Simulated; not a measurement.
# B$_{3}$HN$_{3}$ (slab): what the fields show

```
CELL_PARAMETERS angstrom
2.50644 0.00000 0.00000
-1.25322 2.17064 0.00000
0.00000 0.00000 25.61685
ATOMIC_POSITIONS crystal
B 0.33333 0.66667 0.33181
N 0.66667 0.33333 0.33181
B 0.66667 0.33333 0.46096
N 0.33333 0.66667 0.46096
B 0.33333 0.66667 0.59011
N 0.66667 0.33333 0.59011
H 0.66667 0.33333 0.70027
```

Spin-polarised.

The calculation used DFT PBE+D3(BJ), scalar-relativistic, plane waves, PAW.

In a PAW calculation such maps are meaningful between the atoms, not at the nuclei.

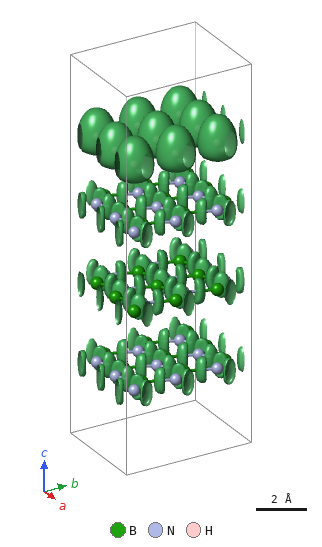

Figure 1. Isosurface of the ELF at 0.85 (green), seen slightly off an axis. Only the valence region is drawn (cores and ρ < 0.01 e/Å³ removed). Sticks mark near contacts.

**Where are the electrons localised?**

The surface consists of nine regions between bonded B–N atoms and one region around a hydrogen nucleus, counted in one cell of 7 atoms. Counts are for one cell; the picture repeats the cell along the surface.


B–N (1.45 Å): the ELF peaks at about 0.95 between the atoms. H–H (2.51 Å): the ELF is about 0.25 at the midpoint.

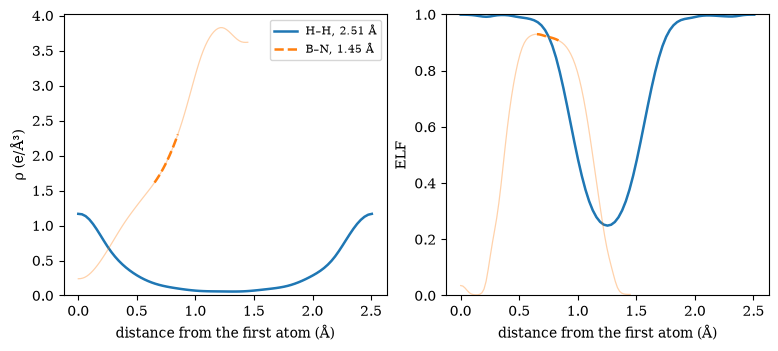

Figure 2. Valence pseudo-density and ELF along straight lines between neighbouring atoms. Thin, pale parts lie inside the atomic spheres.

**What can be read from the curves?**

H–H (2.51 Å): ρ is about 0.06 e/Å³ halfway; the ELF is about 0.25 at the midpoint.
B–N (1.45 Å): the density is about 1.8 e/Å³ at the midpoint; the ELF peaks at about 0.95 between the atoms.

**Does the calculation give a band gap?**

It has no gap at the Fermi level at this level of theory.

Time and hardware: the PBE+D3(BJ) single point behind this (7 atoms in its input) took 50 s (wall time) on one thread of Arm Neoverse V1, with a peak memory of 0.38 GiB. Launch command: `dft run input.yaml --threads 1 --pin off --max-ram 2560MiB --backend cpu --events-out ev --progress --plain --runs-dir out`. The host was shared, so the time is rough. The program was a development build.
